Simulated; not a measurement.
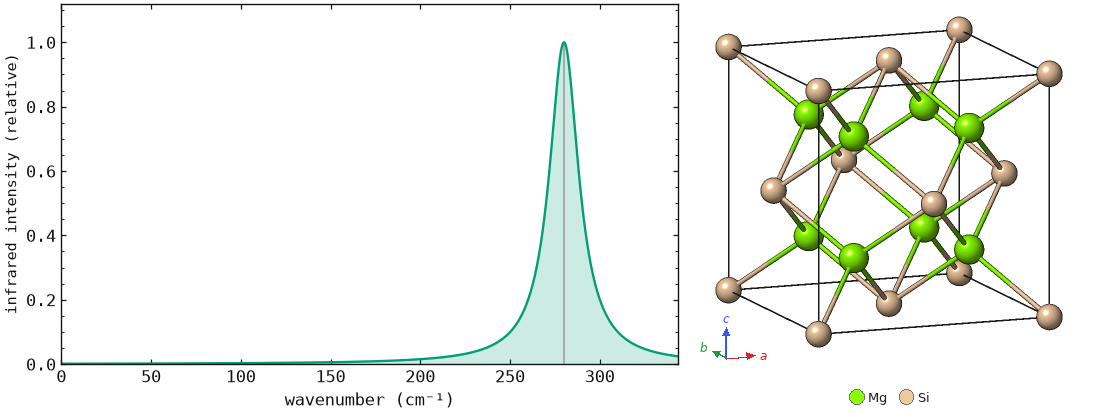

The plot gives the computed infrared spectrum of the zone-centre phonons for Mg₂Si, space group Fm-3m (No. 225). Lines are broadened by Lorentzians of 20 cm⁻¹ full width; the spectrum is scaled to its strongest line. These are zero-field (TO) frequencies; inactive modes don't show. The conventional cell is drawn beside the plot.

Starting cell:
```
CELL_PARAMETERS angstrom
0.00000 3.16271 3.16271
3.16271 0.00000 3.16271
3.16271 3.16271 0.00000
ATOMIC_POSITIONS crystal
Mg 0.25000 0.25000 0.25000
Mg 0.75000 0.75000 0.75000
Si 0.00000 0.00000 0.00000
```

Calculation: perturbation theory at the zone centre of a relaxed insulator, optical modes (intensities summed over a level), dielectric tensors and Born charges, a negative frequency is imaginary, spin-unpolarised plane waves. Level: PBEsol.

periodic directions 3; potentials PAW; wave cutoff 420 eV; k mesh 6×6×6.

> Which are the strongest infrared lines?

The strongest infrared line is at 280.1 cm⁻¹, the only infrared-active level.

Keep in mind: response not fully shown to be converged on the k mesh.

The PBEsol phonon run behind this took 15 s of wall time on 2 threads of AMD EPYC 7R13 (Zen 3), with a peak memory of 0.74 GiB. The command was `dft run input.yaml --threads 2 --pin off --max-ram 20275MiB --backend cpu --events-out ev --progress --plain --runs-dir out`. The host was shared with other jobs. The program was a development build.
